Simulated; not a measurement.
System: SnS₂ (space group P-3m1).

Computed with an electronic-structure code: plane-wave DFT, no spin polarisation; energies at scaled volumes of the given cell, shape and fractions fixed, counted from the fit's minimum, third-order Birch-Murnaghan fit. All runs: no spin polarisation.

- k mesh: 8×8×5
- occupations: Fermi–Dirac
- smearing width: 0.05 eV
- potentials: built-in PAW
- wave cutoff: 420 eV
- density cutoff: 1680 eV

Describe the result: the pressure against volume, with one curve for each functional. The cases: PBE; LDA; PBEsol.

The fitted equilibrium volumes, smallest first, are LDA 22.250, PBEsol 22.750, PBE 23.647 Å³/atom. The fitted bulk moduli, smallest first, are PBE 71.9, PBEsol 80.3, LDA 85.2 GPa. For PBE, the pressure falls from 10.80 GPa at volume 21.09 Å³/atom to −0.39 GPa at 23.78 Å³/atom, and changes sign near 23.65 Å³/atom. For LDA, the pressure falls from 5.20 GPa at volume 21.09 Å³/atom to −4.84 GPa at 23.78 Å³/atom, and changes sign near 22.26 Å³/atom.

PBE:
| volume (Å³/atom) | pressure (GPa) |
| --- | --- |
| 21.09 | 10.80 |
| 21.53 | 8.39 |
| 21.98 | 6.23 |
| 22.43 | 4.29 |
| 22.88 | 2.56 |
| 23.33 | 1.01 |
| 23.78 | −0.39 |

LDA:
| volume (Å³/atom) | pressure (GPa) |
| --- | --- |
| 21.09 | 5.20 |
| 21.53 | 3.01 |
| 21.98 | 1.06 |
| 22.43 | −0.68 |
| 22.88 | −2.23 |
| 23.33 | −3.61 |
| 23.78 | −4.84 |

PBEsol:
| volume (Å³/atom) | pressure (GPa) |
| --- | --- |
| 21.09 | 7.30 |
| 21.53 | 5.02 |
| 21.98 | 2.99 |
| 22.43 | 1.17 |
| 22.88 | −0.46 |
| 23.33 | −1.90 |
| 23.78 | −3.20 |

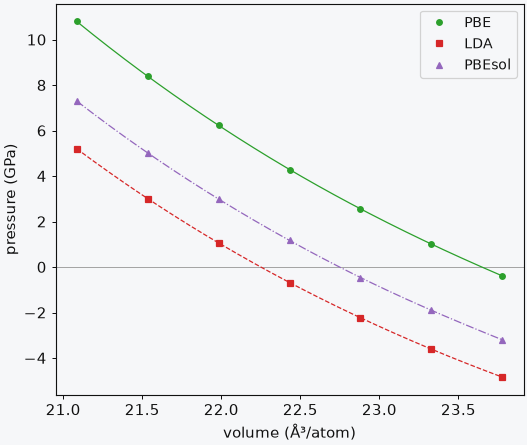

Keep in mind: the atomic fractions, and in a volume scan the shape, are frozen while scaling, which makes layered, chain and framework solids too stiff.

Wall times with 3 atoms in the input: LDA single point (7 runs), 1.6 to 1.8 s each; PBE single point (7 runs), 1.8 to 2.7 s each; PBEsol single point (7 runs), 2.6 to 3.7 s each; LDA equation of state, 12 s; PBE equation of state, 15 s; PBEsol equation of state, 21 s. They ran on one thread of Intel Xeon at 2.3 GHz. This isn't a like-for-like benchmark. The hosts were shared, so the times are rough. The program was a development build.
